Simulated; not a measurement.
NbH

The calculation's input:

```
crystal:
  lattice:
    - [-1.606964, 1.606964, 1.984301]
    - [1.606964, -1.606964, 1.984301]
    - [1.606964, 1.606964, -1.984301]
  atoms:
    - { symbol: Nb, position: [0.0, 0.0, 0.0] }
    - { symbol: H, position: [0.5, 0.5, 0.0] }
hamiltonian:
  xc: { exchange: pbe, correlation: pbe, exx: { coeff: 0.1, omega: 0.2 } }
  pseudopotentials: { kind: paw }
kpoints:
  mp_grid: { grid: [6, 6, 6] }
scf:
  occupations: { method: fermi_dirac, width: 0.05 }
output:
  forces: true
  stress: true
  eigenvalues: true
  write_density: true
  write_potential: true
  elf: true
  volumetric_format: npy
```

Command:

```sh
dft run input.yaml --threads 2 --pin off --max-ram 5632MiB --backend cpu --events-out ev --progress --plain --runs-dir out
```

Below, planes, directions and counts refer to the conventional cell (a = 3.21 Å, b = 3.21 Å, c = 3.97 Å, α = 90.00°, β = 90.00°, γ = 90.00°).

Space group I4/mmm; a cell that goes back to a database of computed crystals (as listed there, or changed since), not necessarily the ambient phase; computed pressure about −4 GPa in this cell.

Computed with Kohn-Sham DFT of a periodic cell, HSE06 form with a typed share of exact exchange, built-in PAW.

Predict the valence pseudo-density and electron localisation function between the atoms.

Nb–H (1.98 Å): ρ at the midpoint is about 0.53 e/Å³; the ELF climbs to about 1 towards the hydrogen.

Does the calculation make it a metal, or give it a gap?

It is gapless in this calculation (a metal or semimetal).

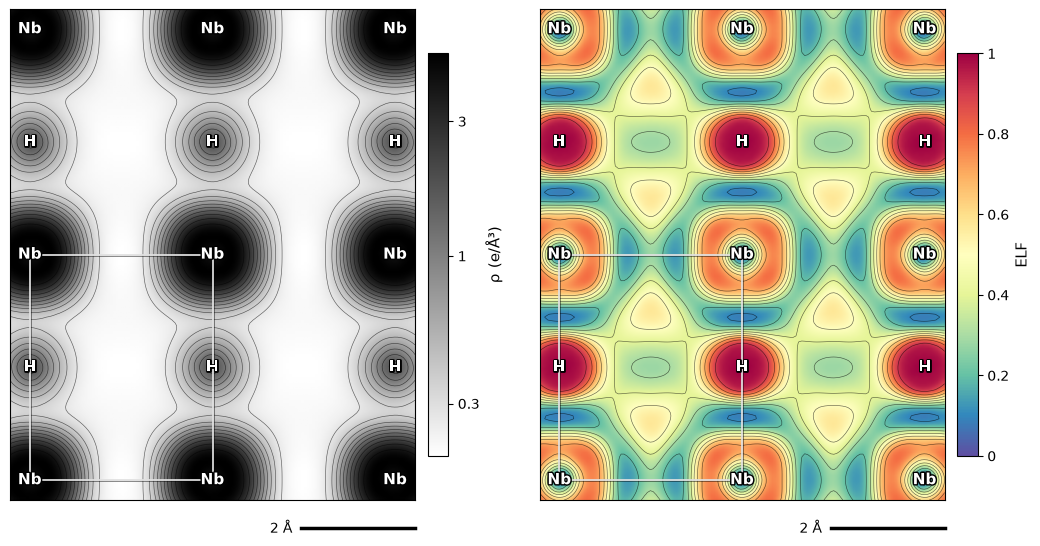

Computed valence pseudo-density and electron localisation function on the (100) plane of the conventional cell, in this order. 

In a PAW calculation such maps are meaningful between the atoms, not at the nuclei.

A run of the calculation behind this (2 atoms in its input) needed 9 s of wall time on 2 threads of AMD EPYC 7R13 (Zen 3), with a peak memory of 0.72 GiB. The host was shared, and the program was a development build.
